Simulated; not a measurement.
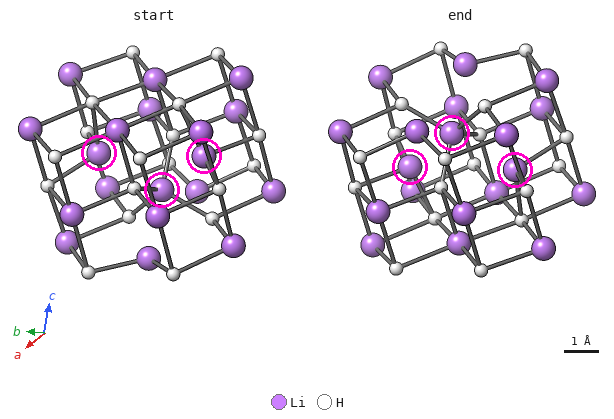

The two relaxed end points of a path for a defect cell of composition Li$_{17}$H$_{16}$ (33 atoms in the cell). A ball-and-stick model of the atoms within 4.0 Å of the middle of the path, seen from a free direction. The atoms that move most are ringed. Bonds to atoms that aren't drawn are left out.

These are results of DFT PBE, scalar-relativistic, plane waves, PAW, not measurements.

Run with plane-wave cutoff 420 eV; k-point mesh 2 × 2 × 2; Gaussian smearing 0.02 eV; 5 movable images; climbing image.

### Predict the minimum-energy path and its barrier.

The barrier is about 0.198 eV in both directions, with image 3 at the top; the ends have the same energy. A Li atom travels furthest, 2.00 Å from end to end, along [0 1 1], on a straight line. At the highest image its nearest neighbour (H) is 1.68 Å away, against 1.72 Å at the start, and the surrounding atoms stand up to 0.33 Å off the mean of their end positions. The band is converged.

Energies of the converged images:

```json
{"image": "0", "path (Å)": "0.00", "E (eV)": "0.000"}
{"image": "1", "path (Å)": "0.55", "E (eV)": "0.045"}
{"image": "2", "path (Å)": "1.10", "E (eV)": "0.139"}
{"image": "3", "path (Å)": "1.66", "E (eV)": "0.198"}
{"image": "4", "path (Å)": "2.21", "E (eV)": "0.140"}
{"image": "5", "path (Å)": "2.76", "E (eV)": "0.046"}
{"image": "6", "path (Å)": "3.31", "E (eV)": "0.000"}
```

The geometry at the top of the path:

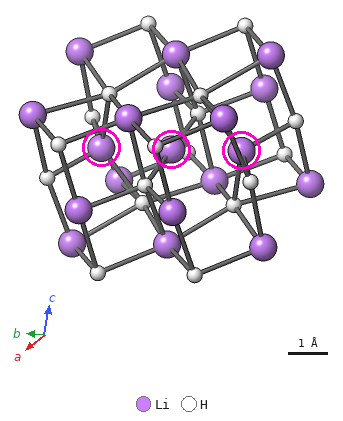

Limits of the set-up: the k-point mesh may be coarse for a cell with partly filled bands; the periodic images lie only 6.9 Å apart, so the values are limited by the cell's size.

Cost: 33 s on 4 threads of Intel(R) Xeon(R) Platinum 8488C (Sapphire Rapids), with other jobs on the host, peak memory 0.88 GiB.
